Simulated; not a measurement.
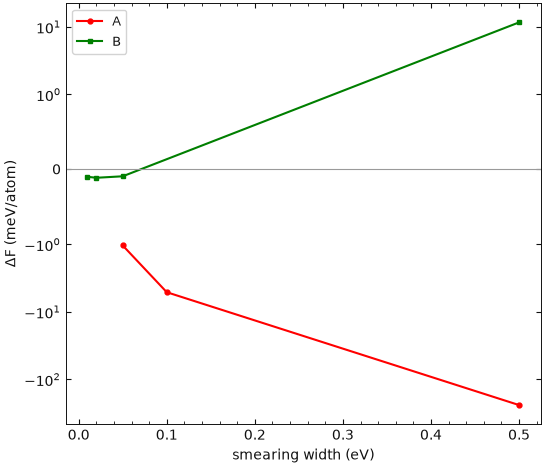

Free energy against smearing width for several smearing schemes.
The run: Bi₂Te₃ (R3m, 5 atoms in the cell), by the program, DFT PBEsol, scalar-relativistic, plane waves, PAW; cutoff 420 eV, 12×12×12 k-mesh.
ΔF is counted from the tetrahedron result.

> Which curve is which among Fermi–Dirac smearing and cold smearing?

A is Fermi–Dirac smearing: −240 meV/atom at 0.5 eV. B is cold smearing: 12 meV/atom at 0.5 eV. Plain smearing lowers the free energy by a term of second order in the width; Methfessel–Paxton and cold smearing are built to cancel that term.

Time and hardware: 8 timed runs behind this (PBEsol single point) took 1.7 to 2.4 min of wall time each (median 2 min), on one thread of virtual AMD Turin (Zen 5). Shared hosts; development build.
